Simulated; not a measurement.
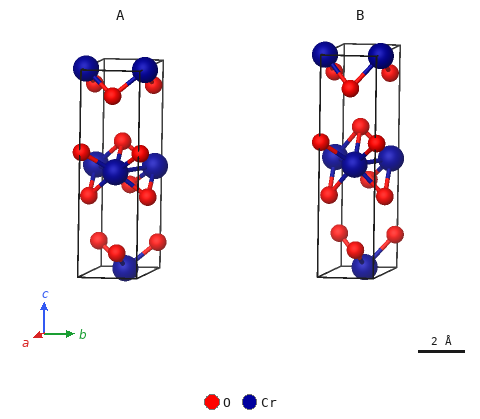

Two geometries of a crystal of CrO$_{2}$ (a generated structure, set up in P2_1/m) (coarse preliminary run), drawn at one scale. One is the start of a relaxation, the other its converged end. A ball-and-stick model of the cell of the calculation, seen slightly off an axis.

The calculation used DFT LDA, scalar-relativistic, plane waves, PAW. (plane-wave cutoff 420 eV; k-point mesh 4 × 8 × 2; occupations gaussian; smearing width 0.1 eV; no spin polarisation; cell and atoms relaxed; force threshold 0.05 eV/Å; at most 60 steps)

Q: Which one is relaxed?

A: Structure A is the relaxed one. Case: Mo → Cr, Te → O on all its sites, cell and atoms relaxed. Over 5 accepted moves (9 points after the start) the energy falls by 570 meV per atom. The largest force component goes from 7.7 to 0.017 eV/Å. The pressure goes from −20.79 to 0.08 GPa. The line search rejected the trial steps at points 3, 5 of the run, counted from 0. At 2 points the geometry stayed and the basis and grid were re-selected for the new cell (energy shift of 1.5 meV per atom at most each time). The largest moves relative to the cell, 0.24 Å, are those of O atoms. By element the largest moves are O 0.24 Å, Cr 0.17 Å. Cell: a 4.651 → 4.607 Å (−0.9 %), b 2.541 → 2.680 Å (+5.5 %), c 9.883 → 9.218 Å (−6.7 %), β 93.8° → 94.2°. Volume −2.6 %. Some distances before and after: Cr–Cr 2.113 → 2.410 Å, Cr–O 2.040 → 1.871 Å, Cr–Cr 2.541 → 2.680 Å, Cr–O 2.057 → 1.921 Å. Among the angles between lasting bonds that change: Cr–O–Cr 64.6° → 80.4°, Cr–O–Cr 77.0° → 91.5°, Cr–O–Cr 80.0° → 92.7°. The space group stays P2_1/m (No. 11).

Limits of the set-up: an element that often carries a moment was run without spin polarisation.

Time and hardware: the LDA cell relaxation behind this (12 atoms in its input) needed 60 s of wall time on 2 threads of virtual AMD Turin (Zen 5), with a peak memory of 0.54 GiB. Launch command: `dft run input.yaml --threads 2 --pin off --max-ram 5120MiB --backend cpu --events-out ev --progress --plain --runs-dir out`. The host was shared with other jobs. The program was a development build.
